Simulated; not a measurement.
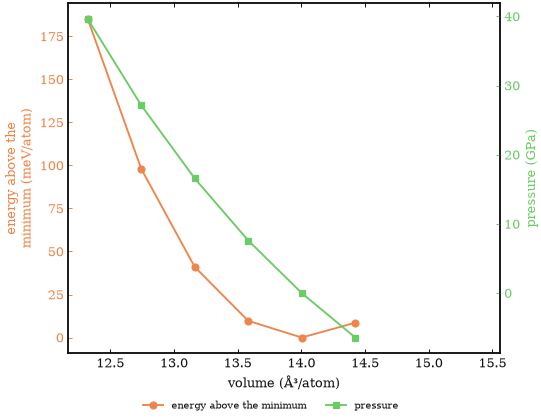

Plotted: energy above the minimum and pressure against volume for WO₃, space group Pm-3m (No. 221).

Cell as given: a = 3.826 Å, b = 3.826 Å, c = 3.826 Å, α = 90.00°, β = 90.00°, γ = 90.00°; 4 atoms.

How it was computed, with an electronic-structure code: third-order Birch-Murnaghan fit to density functional energies at scaled volumes of the given relaxed cell, shape and atoms relaxed at each volume (as far as symmetry leaves them free); energies count from the fitted minimum; plane waves with PAW datasets, Γ-centred k mesh. Level: PBE, no spin polarisation.

- wave cutoff: 420 eV
- k mesh: 8×8×8
- occupations: Gaussian
- smearing width: 0.02 eV

The points at volume 14.843 Å³/atom and 15.403 Å³/atom are left out of the plot. What values does the calculation give there?

```
volume (Å³/atom)  energy above the minimum (meV/atom)  pressure (GPa)
          14.843                                 32.9          -11.88
          15.403                                 85.2          -17.86
```

Limits of the calculation: a crossing between the sampled k points may be missed.

Wall-clock times with 4 atoms in the input, where recorded: PBE single point (7 runs), 1.8 to 2.5 s each; PBE cell relaxation, 14 s. They ran on one thread of Arm Neoverse V2. Each time covers all that its run computed. The hosts were shared, so the times are rough. The program was a development build.
